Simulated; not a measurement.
System GeO₂ (space group P3_121, No. 152); source of the atomic positions: the end point of a relaxation with DFT PBE, scalar-relativistic, plane waves, PAW.

```cif
data_structure
_symmetry_space_group_name_H-M 'P 1'
_symmetry_Int_Tables_number 1
_cell_length_a 5.0919
_cell_length_b 5.0919
_cell_length_c 5.7682
_cell_angle_alpha 90.000
_cell_angle_beta 90.000
_cell_angle_gamma 120.000
_cell_volume 129.52
loop_
_atom_site_label
_atom_site_type_symbol
_atom_site_fract_x
_atom_site_fract_y
_atom_site_fract_z
_atom_site_occupancy
Ge1 Ge 0.45560 0.00000 0.33333 1
Ge2 Ge 0.00000 0.45560 0.66667 1
Ge3 Ge 0.54440 0.54440 0.00000 1
O1 O 0.39732 0.29826 0.24191 1
O2 O 0.70174 0.09906 0.57525 1
O3 O 0.90094 0.60268 0.90858 1
O4 O 0.29826 0.39732 0.75809 1
O5 O 0.09906 0.70174 0.42475 1
O6 O 0.60268 0.90094 0.09142 1
```

Describe how the polyhedra about Ge are linked (bonds: Ge–O below 2 Å).

Ge: GeO4 tetrahedron, sharing corners with four neighbours.

They form a three-dimensional framework of corner-sharing tetrahedra.

Qⁿ labels: Ge Q⁴.

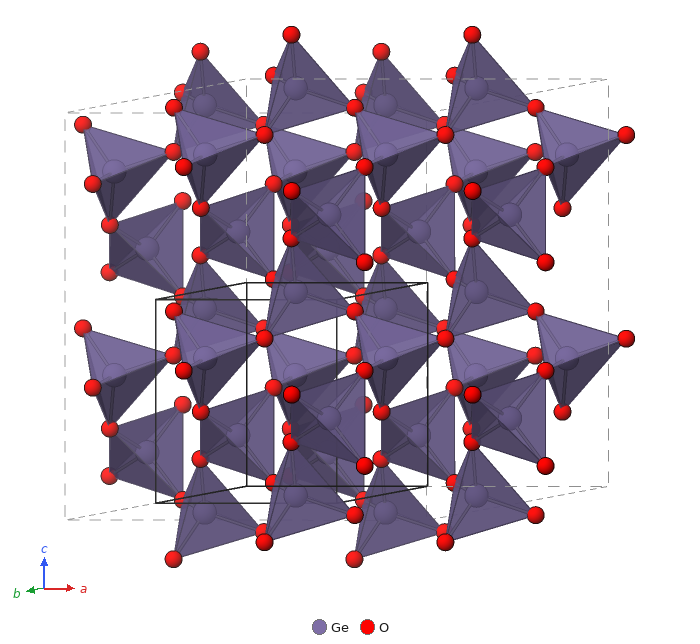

Polyhedra are drawn about Ge (bonds: Ge–O below 2 Å); other atoms are plain spheres.

Time and hardware: a run of the PBE cell relaxation behind this (9 atoms in its input) took 61 s (wall time) on 2 threads of Arm Neoverse V1, with a peak memory of 0.43 GiB. The command was `dft run input.yaml --threads 2 --pin off --max-ram 5120MiB --backend cpu --events-out ev --progress --plain --runs-dir out`. The host was shared with other jobs. The program was a development build.
